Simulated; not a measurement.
Given this structure:

```
CELL_PARAMETERS angstrom
5.00336 0.00000 0.00000
0.00000 8.61168 0.00000
-1.68469 0.00000 5.08048
ATOMIC_POSITIONS crystal
W 0.33784 0.33147 0.00907
W 0.32251 0.00000 0.98429
W 0.33784 0.66853 0.00907
W 0.50816 0.00000 0.52139
N 0.90619 0.00000 0.74986
N 0.42152 0.16650 0.74713
N 0.42152 0.83350 0.74713
N 0.57772 0.15815 0.25056
N 0.09633 0.00000 0.25293
N 0.57772 0.84185 0.25056
W 0.83784 0.83147 0.00907
W 0.82251 0.50000 0.98429
W 0.83784 0.16853 0.00907
W 0.00816 0.50000 0.52139
N 0.40619 0.50000 0.74986
N 0.92152 0.66650 0.74713
N 0.92152 0.33350 0.74713
N 0.07772 0.65815 0.25056
N 0.59633 0.50000 0.25293
N 0.07772 0.34185 0.25056
```

Characterise the structure given above.

Answer. The material is W₂N₃. Space group: Cm (No. 8). Lattice: base-centred monoclinic. In the cell are 8 W, 12 N, which makes 4 formula units. Taking every contact within bonding distance, one finds W 10 to 14 (mean 12.5) and N 4.

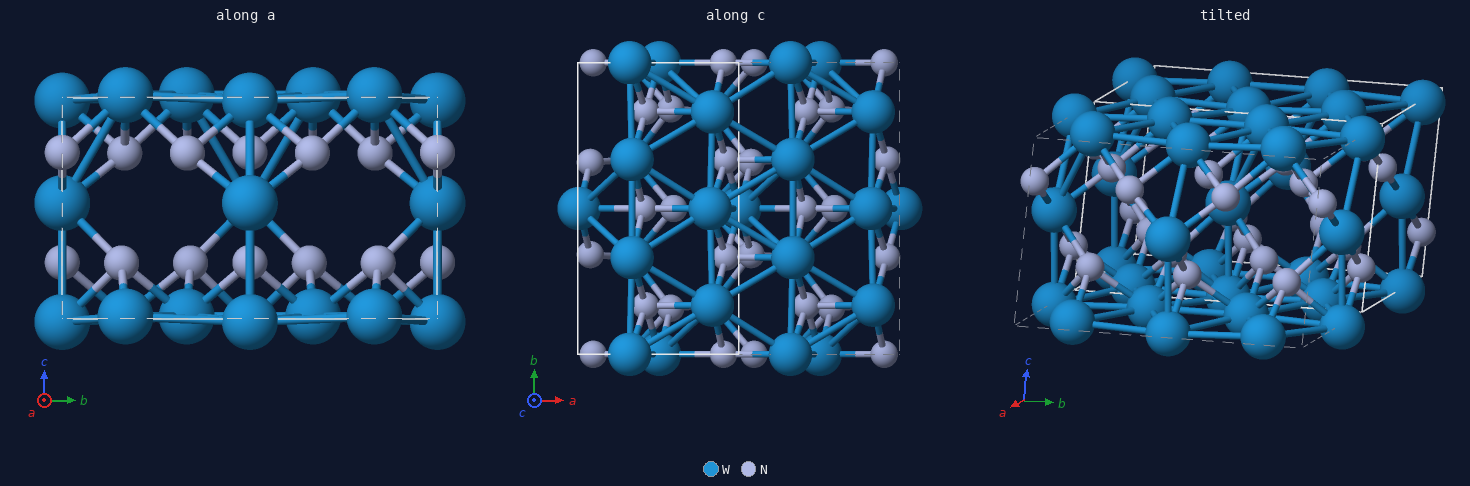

A ball-and-stick rendering, viewed along the a axis, along the c axis and slightly off an axis. The conventional unit cell (solid box) is repeated to 2×1×1 cells.

The model was built from a structure listed in the Materials Project. Earlier steps of the study, as a rule a relaxation of our own, may have changed the cell and positions, so they can lie some per cent off the listed ones. An electronic-structure calculation with the program was run on it.

Timing: a run of the PBE single point behind this (10 atoms in its input) needed 7.1 s of wall time on 2 threads of Arm Neoverse V1, with a peak memory of 0.39 GiB. Launch command: `dft run input.yaml --threads 2 --pin off --max-ram 5120MiB --backend cpu --events-out ev --progress --plain --runs-dir out`. The host was shared, so the time is rough. The program was a development build.
